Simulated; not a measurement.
## Electronic structure of MnZn7S9 (cell with a defect) in real space

Input

```
crystal:
  lattice:
    - [0.0, -6.6618213655, 0.0]
    - [5.769306538, -3.3309106827, 0.0]
    - [0.0, -2.2206071218, 9.4492875734]
  atoms:
    - { symbol: Mn, position: [0.6667007607, 0.6666666667, 0.999897718], spin: 4.0 }
    - { symbol: Zn, position: [0.3333674273, 0.3333333333, 0.999897718] }
    - { symbol: Zn, position: [0.4444128207, 0.6666666667, 0.6667615378] }
    - { symbol: Zn, position: [0.1110794874, 0.3333333333, 0.6667615378] }
    - { symbol: Zn, position: [0.7777461541, 1.0, 0.6667615378] }
    - { symbol: Zn, position: [0.2221345777, 0.6666666667, 0.3335962668] }
    - { symbol: Zn, position: [0.8888012444, 0.3333333333, 0.3335962668] }
    - { symbol: Zn, position: [0.5554679111, 1.0, 0.3335962668] }
    - { symbol: S, position: [0.5833715598, 0.6666666667, 0.2498853205] }
    - { symbol: S, position: [0.2500382265, 0.3333333333, 0.2498853205] }
    - { symbol: S, position: [0.9167048932, 0.0, 0.2498853205] }
    - { symbol: S, position: [0.1388135693, 0.6666666667, 0.583559292] }
    - { symbol: S, position: [0.805480236, 0.3333333333, 0.583559292] }
    - { symbol: S, position: [0.4721469027, 1.0, 0.583559292] }
    - { symbol: S, position: [0.3612407117, 0.6666666667, 0.9162778649] }
    - { symbol: S, position: [0.0279073784, 0.3333333333, 0.9162778649] }
    - { symbol: S, position: [0.694574045, 0.0, 0.9162778649] }
basis:
  ecutwfc: 420
  xc_grid: 2
kpoints:
  mp_grid: { grid: [2, 2, 2], shift: [0.0, 0.0, 0.0] }
hamiltonian:
  xc: pbe
scf:
  occupations: { method: gaussian, width: 0.02 }
output:
  forces: true
  stress: false
  eigenvalues: true
  populations: true
  write_density: true
  write_potential: true
  elf: true
  volumetric_format: npy
magnetization:
  spin_polarized: true
relax:
  adjacent_minimum: "off"
  f_tol: 0.02
  max_steps: 60
```

Launched as:

```sh
dft run input.yaml --threads 4 --pin off --max-ram 10240MiB --backend cpu --events-out ev --progress --plain --runs-dir out
```

The fields are those of the run's last geometry, not of the input's.

Spin-polarised.

All numbers below come from DFT PBE, scalar-relativistic, plane waves, PAW.

The density is the valence pseudo-density of a PAW calculation; it isn't the true density close to the nuclei.

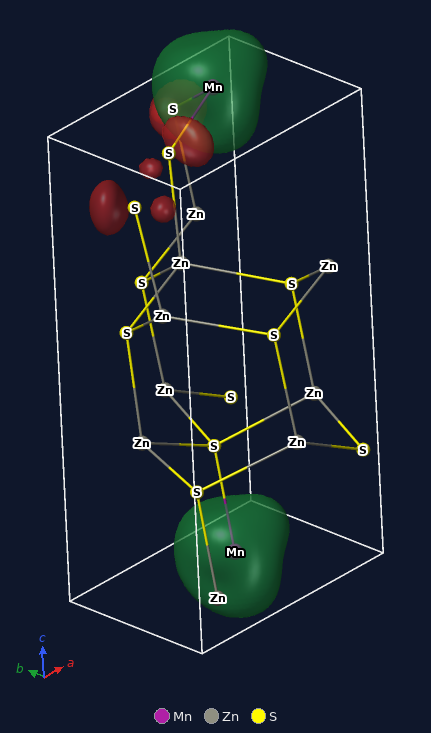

Figure 1. Isosurfaces of the spin density at +0.03 (green) and −0.03 e/Å³ (red), seen slightly off an axis. Sticks mark near contacts.

Which atoms carry the moments, and with what signs?

Answer. The largest spin moments sit on Mn: +2.7 μB in one cell of 17 atoms, with smaller moments on S (up to −0.05 μB): a single local moment. The cell of the calculation (17 atoms) carries 3.0 μB of net spin moment.

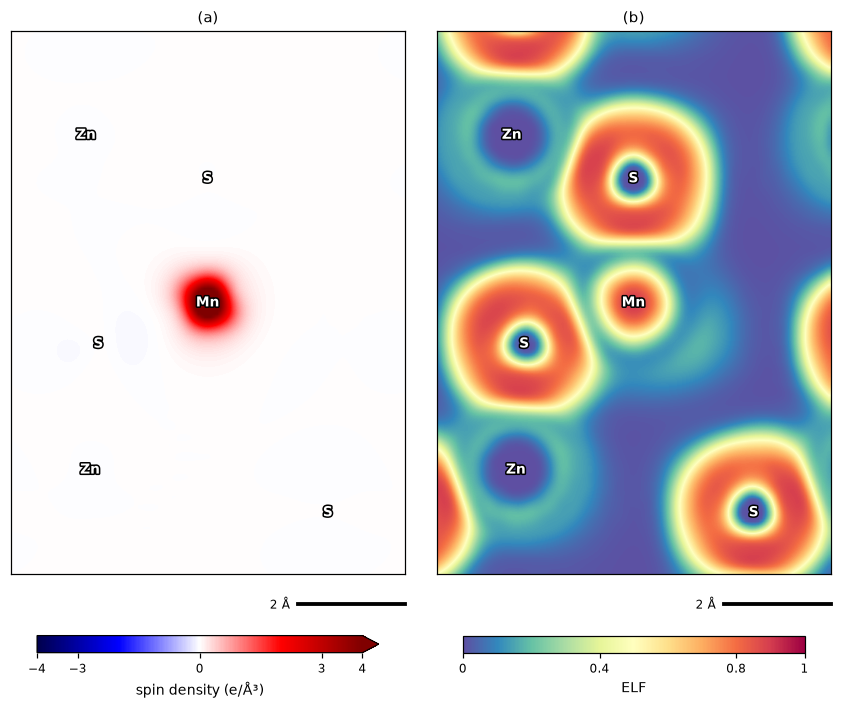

Figure 2. (a) magnetisation density (up minus down); (b) ELF on the (010) plane of the calculation cell.

Describe what can be read from this map.

Answer.
- The section cuts through Mn, Zn and S sites.
- Mn–S (2.19 Å): the ELF peaks at about 0.85 in the valence shell of S, 0.8 Å from its nucleus, and is about 0.55 at the midpoint.
- Mn–S (2.32 Å): the ELF peaks at about 0.90 in the valence shell of S, 0.8 Å from its nucleus, and is about 0.55 at the midpoint.
- The features right at Mn lie inside the PAW spheres, where the map follows smoothed inner orbitals and isn't to be read closely.

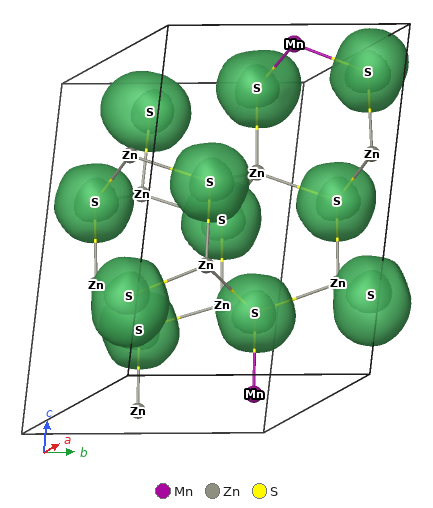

Figure 3. Isosurface of the ELF at 0.75 (green), seen at an oblique angle. Core shells and regions of very low density are left out. Sticks mark near contacts.

Describe the localisation domains.

Answer. The ELF exceeds this value in nine regions wrapped around S (the valence shell of each), counted in one cell of 17 atoms. Regions shared between cells count once.


Mn–S (2.18 Å): the ELF peaks at about 0.85 in the valence shell of S, 0.8 Å from its nucleus, and is about 0.55 at the midpoint. Zn–S (2.29 Å): the ELF peaks at about 0.90 in the valence shell of S, 0.8 Å from its nucleus, and is about 0.60 at the midpoint.

Does the calculation give a band gap?

Answer. It is metallic or semimetallic at this level of theory: no gap opens.

The PBE relaxation behind this (17 atoms in its input) took 2 min (wall time) on 4 threads of Intel Xeon at 2.7 GHz, with a peak memory of 1.4 GiB. The host was shared, so the time is rough. The program was a development build.
